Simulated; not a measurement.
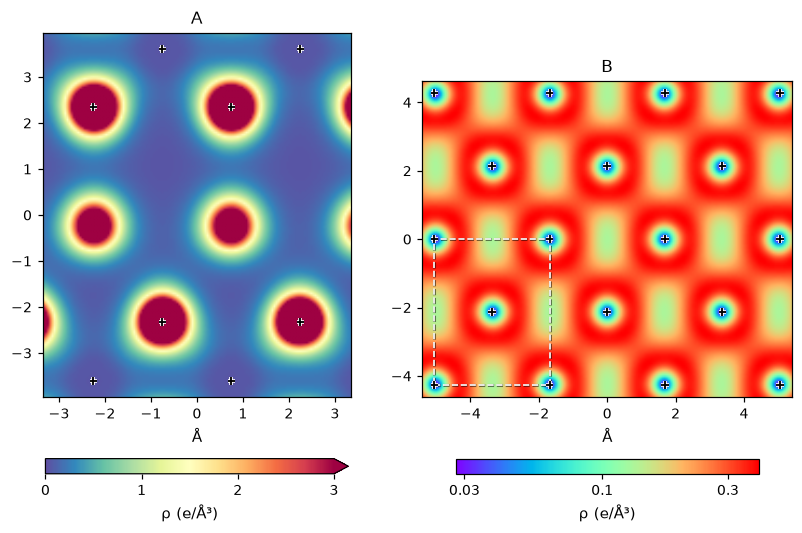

The valence electron density of 2 systems, each on a plane through atoms (crosses mark nuclei in the plane).

Computed with DFT r2SCAN, scalar-relativistic, plane waves, PAW.

System 1: Al₂O₃, the (011̄) plane of the calculation cell. Space group R3m; a structure from a database of computed crystals, not necessarily the ambient phase.

```yaml
crystal:
  lattice:
    - [-3.00278, 0.00000, 0.00000]
    - [0.00000, 5.20097, 0.00000]
    - [1.50139, -0.86683, -5.78003]
  atoms:
    - { symbol: Al, position: [0.78957, 0.59652, 0.57915] }
    - { symbol: Al, position: [0.28957, 0.09652, 0.57915] }
    - { symbol: Al, position: [0.53998, 0.84666, 0.07996] }
    - { symbol: Al, position: [0.03998, 0.34666, 0.07996] }
    - { symbol: O, position: [0.54208, 0.51403, 0.08415] }
    - { symbol: O, position: [0.04208, 0.01403, 0.08415] }
    - { symbol: O, position: [0.37320, 0.79107, 0.74640] }
    - { symbol: O, position: [0.87320, 0.29107, 0.74640] }
    - { symbol: O, position: [0.70967, 0.90322, 0.41935] }
    - { symbol: O, position: [0.20967, 0.40322, 0.41935] }
```

System 2: Si, the (011̄) plane of the conventional cell. Space group I4/mmm; a structure from a database of computed crystals, not necessarily the ambient phase; changed on purpose from its base cell (strain +0.015 along x and y, +0.030 along z, atoms carried along); computed pressure about −5 GPa in this cell.

```cif
data_structure
_symmetry_space_group_name_H-M 'P 1'
_symmetry_Int_Tables_number 1
_cell_length_a 3.3675
_cell_length_b 3.3675
_cell_length_c 2.6293
_cell_angle_alpha 90.000
_cell_angle_beta 90.000
_cell_angle_gamma 90.000
_cell_volume 29.82
loop_
_atom_site_label
_atom_site_type_symbol
_atom_site_fract_x
_atom_site_fract_y
_atom_site_fract_z
_atom_site_occupancy
Si1 Si 0.00000 0.00000 0.00000 1
Si2 Si 0.50000 0.50000 0.50000 1
```

Which map belongs to which system?

Answer. Panel A is system 1, Al₂O₃: the plane holds Al and O. Al–O (1.98 Å): the density is about 0.51 e/Å³ at the midpoint. Panel B is system 2, Si: the plane holds Si. Si–Si (2.72 Å): the density is about 0.3 e/Å³ at the midpoint.

Timing: of two timed runs behind this (r2SCAN single point), the shorter needed 16 s of wall time and the longer 29 s, on 2 threads of Arm Neoverse V2. Launch command: `dft run input.yaml --threads 2 --pin off --max-ram 5120MiB --backend cpu --events-out ev --progress --plain --runs-dir out`. The hosts were shared with other jobs. The program was a development build.
